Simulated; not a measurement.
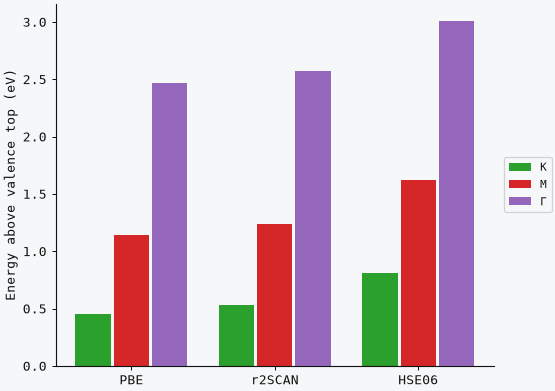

Lowest conduction level at each named k point, counted from the valence-band top at Γ, by several methods on one cell of WTe2, space group P6_3/mmc (No. 194), 6 atoms in the cell, relaxed with r2SCAN+rVV10, then under +4.57 % hydrostatic strain; a = 3.701 Å, c = 14.855 Å (hexagonal axes). All runs are without spin-orbit coupling and carry no moments.

Does HSE06 shift these levels rigidly from PBE?

The shifts are +0.36 eV at K, +0.48 eV at M and +0.54 eV at Γ, and at points that aren't plotted +0.54 eV (A), +0.48 eV (L) and +0.36 eV (H): over the named points that both runs hold, a spread of 0.18 eV on a mean of 0.46 eV, so one shift doesn't describe them.

How do the methods rank at K?

From low to high: PBE 0.45, r2SCAN 0.53, HSE06 0.81 eV.

Do the methods agree on which of these conduction levels is lowest?

Yes: all put it at K.

| method | program | K (eV) | M (eV) | Γ (eV) |
| --- | --- | --- | --- | --- |
| PBE | unnamed code | 0.45 | 1.14 | 2.47 |
| r2SCAN | unnamed code | 0.53 | 1.24 | 2.57 |
| HSE06 | unnamed code | 0.81 | 1.62 | 3.01 |

Settings. PBE: built-in PAW set, 12×12×2 k mesh, 420 eV cutoff, Fermi-Dirac smearing of 0.02 eV. r2SCAN: built-in PAW set, 12×12×2 k mesh, 500 eV cutoff, fixed occupations. HSE06: built-in PAW set, 6×6×2 k mesh, 420 eV cutoff, fixed occupations.

Spin-orbit coupling is left out, which matters for W and Te. LDA, GGA and most meta-GGA functionals understate gaps. r2SCAN and HSE06: the PAW data sets were made with another functional. HSE06: the k mesh is thin for exact exchange.

Wall time of the runs with 6 atoms in the input: PBE single point, 7.5 s; r2SCAN single point, 16 s; HSE06 single point, 4 min. They ran on 4 threads of Intel Xeon Platinum 8259CL (Skylake/Cascade Lake). Launch command: `dft run input.yaml --threads 4 --pin off --max-ram 4608MiB --backend cpu --events-out ev --progress --plain --runs-dir out`. The times give a sense of scale, and aren't a controlled comparison. The hosts were shared with other jobs. The program was a development build.
